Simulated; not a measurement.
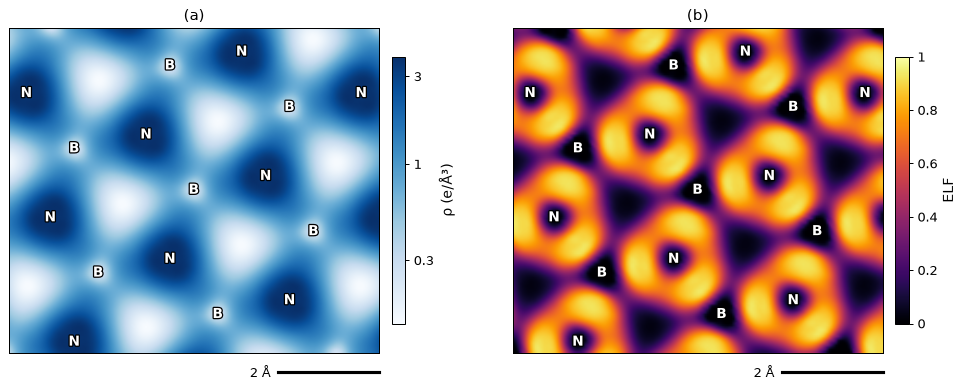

*B₁₄HN₁₄ (cell with a defect). (a) valence electron density; (b) ELF on the (001) plane of the calculation cell.*

Spin-polarised.

The calculation used an electronic-structure code, DFT PBE, scalar-relativistic, plane waves, PAW.

In a PAW calculation such maps are meaningful between the atoms, not at the nuclei.

### What does the map show?

The section cuts through B and N sites.
B–N (1.45 Å): ρ at the midpoint is about 1.8 e/Å³; the ELF peaks at about 0.95 between the atoms: a shared but strongly polarised pair.
Between the atoms the lowest density in this plane is 0.14 e/Å³.

### Which magnetic arrangement did the calculation end in?

A single local moment; site moments H: +0.8 μB in one cell of 29 atoms.

Cost: the PBE relaxation behind this (29 atoms in its input) took 41 s of wall time on 4 threads of Arm Neoverse V2, with a peak memory of 1.1 GiB. The host was shared, and the program was a development build.
